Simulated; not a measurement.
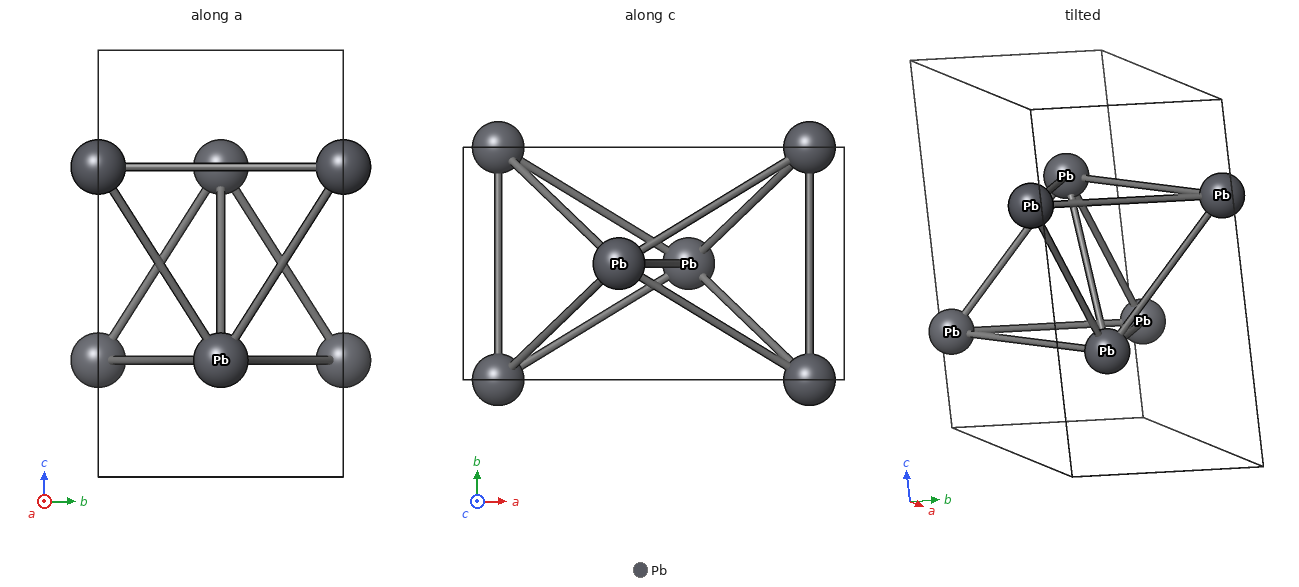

View along the a axis, along the c axis and slightly off an axis, drawn as a ball-and-stick model. The outline marks the conventional unit cell.

Cell constants: a = 6.00 Å, b = 3.45 Å, c = 6.36 Å, α = 90.00°, β = 109.14°, γ = 90.00°.

Sticks mark Pb–Pb up to 3.56 Å (cut-off distances).

The composition is Pb.

### Which Bravais lattice does it have?

Base-centred monoclinic.

### Give the space group.

C2/m (No. 12), with Pb on 4i.

### Is the bonded network molecular, chain-like, layered or three-dimensional?

The bonds build a three-dimensional framework.

It goes back to a structure listed in the Materials Project. The cell was then strained or its atoms displaced on purpose. It was run through an electronic-structure code as a DFT input.

Time and hardware: the run behind this (2 atoms in its input) needed 76 s of wall time on one thread (processor not recorded). The program was a development build.
